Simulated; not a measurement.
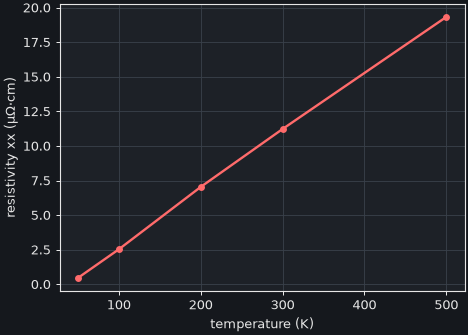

The figure shows the resistivity xx against temperature.

How it was computed, with an electronic-structure code: plane-wave density functional theory, PAW datasets, Methfessel-Paxton smearing 0.2 eV: resistivity and Hall coefficient from the Boltzmann equation with scattering by harmonic phonons alone, displaced supercell. Level: PBE, no spin polarisation.

Question: For which of these solids was it computed?
A. Ta₂C, P-3m1 (No. 164), 14.0 Å³/atom
B. Al₂Pt, Fm-3m (No. 225), 17.5 Å³/atom
C. NbRh, P4/mmm (No. 123), 15.9 Å³/atom

Answer: C, NbRh: resistivity xx from 0.5 μΩ·cm to 19.3 μΩ·cm. The others give: Ta₂C, resistivity xx from 0.5 μΩ·cm to 28.2 μΩ·cm; Al₂Pt, resistivity xx from 0.4 μΩ·cm to 12.3 μΩ·cm.

For Al₂Pt, limits of the calculation: no spin-orbit coupling, which matters for these elements; not converged in the fine mesh; small supercell, couplings not converged in it.

For NbRh, limits of the calculation: not converged in the fine mesh; small supercell, couplings not converged in it.

For Ta₂C, limits of the calculation: no spin-orbit coupling, which matters for these elements; not converged in the fine mesh; small supercell, couplings not converged in it.

Run times: 3 timed runs behind this (PBE phonon) needed 1.7 to 2.9 min of wall time each, on 8 threads of Arm Neoverse V1 or Intel Xeon Platinum 8259CL (Skylake/Cascade Lake). Launch command: `dft run input.yaml --threads 8 --pin off --max-ram 15360MiB --backend cpu --events-out ev --progress --plain --runs-dir out`. The hosts were shared, and the program was a development build.
